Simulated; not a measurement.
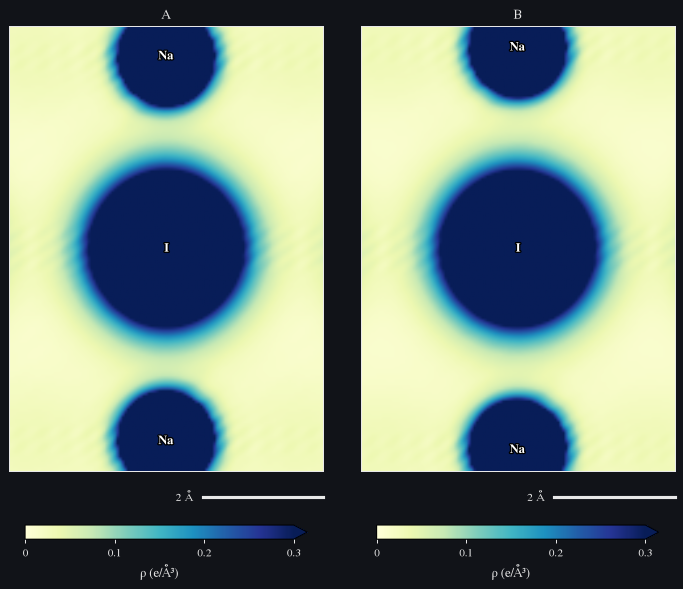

NaI. The valence pseudo-density of two cells that differ in size and shape, on the (11̄0) plane of each (indices in the axes of the calculation cell), at one length scale and on one colour scale: B has 33.9 Å³ an atom and A 32.4.

The calculation used DFT PBE, scalar-relativistic, plane waves, PAW.

In a PAW calculation such maps are meaningful between the atoms, not at the nuclei.

The larger cell:

```yaml
crystal:
  lattice:
    - [0.00000, 3.18785, 3.33349]
    - [3.18785, 0.00000, 3.33349]
    - [3.18785, 3.18785, 0.00000]
  atoms:
    - { symbol: Na, position: [0.00000, 0.00000, 0.00000] }
    - { symbol: I, position: [0.50000, 0.50000, 0.50000] }
```

The smaller cell: a = 4.508 Å, b = 4.508 Å, c = 4.508 Å, α = 60.00°, β = 60.00°, γ = 60.00°.

### What changes from the larger cell to the smaller?

From the larger cell to the smaller, one Na–I contact goes from 3.33 to 3.19 Å, and the density at its midpoint from 0.11 to 0.14 e/Å³; the pressure goes from 0.5 to 1.3 GPa; the Kohn–Sham gap goes from 3.6 eV to 3.8 eV.

Timing: of two timed runs behind this (PBE single point; inputs of 2 atoms), the shorter needed 1.9 s of wall time and the longer 3.2 s, on one thread of Arm Neoverse V1. The hosts were shared, so the times are rough. The program was a development build.
